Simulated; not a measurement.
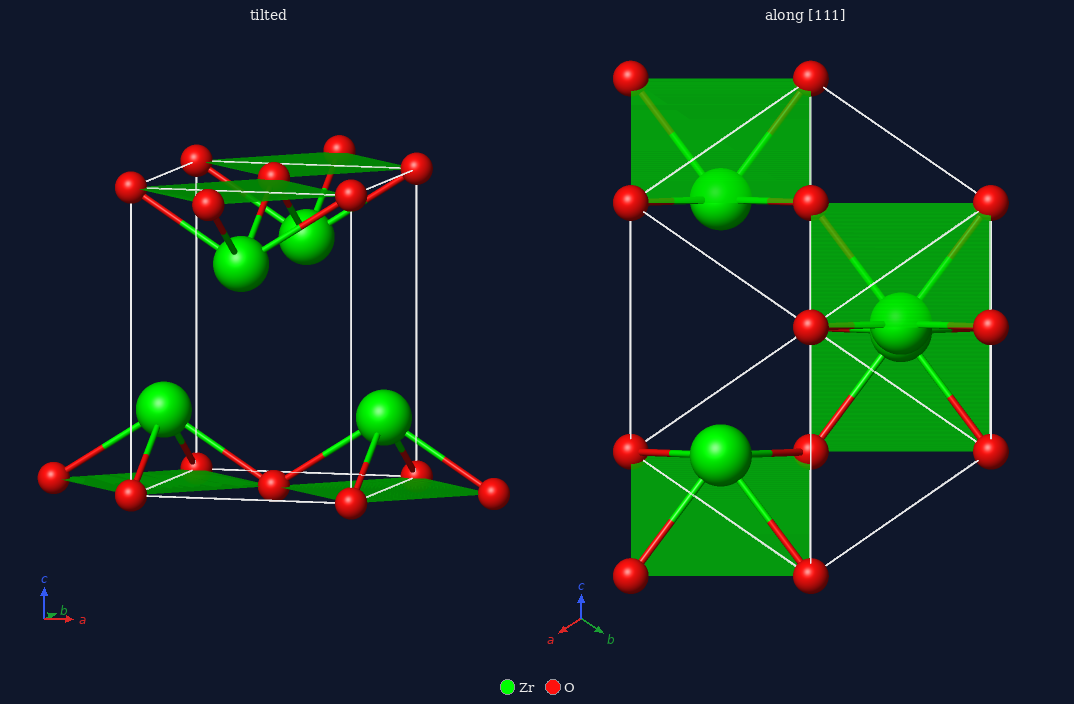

We look at a polyhedral model of the crystal slightly off an axis and along [111]. The frame is the conventional unit cell; atoms at its boundary are shown with their periodic copies. Some atoms of the next cells are drawn as well. Cell: a = 3.584 Å, b = 3.584 Å, c = 4.840 Å, α = 90.00°, β = 90.00°, γ = 90.00°.

Describe the arrangement of the atoms.

- It has the composition ZrO.
- The structure has P4/nmm (No. 129) symmetry and a primitive tetragonal lattice.
- It has 4 atoms to the cell (2 Zr, 2 O).
- Zr bonds to four O at about 2.1 Å. Each O atom is coordinated by four Zr in a tetrahedral arrangement at about 2.1 Å. Some metal-metal contacts may not be counted.
- The contacts within bonding distance build ZrO layers parallel to (001).

Starting structure: a structure listed in the Materials Project, with elements exchanged, so it need not be a known form of the compound. A relaxation with DFT PBEsol, scalar-relativistic, plane waves, PAW gave the geometry drawn.

Timing: the PBEsol cell relaxation behind this (4 atoms in its input) took 2 min (wall time) on one thread of Intel Xeon Platinum 8259CL (Skylake/Cascade Lake), with a peak memory of 0.55 GiB. The host was shared, so the time is rough. The program was a development build.
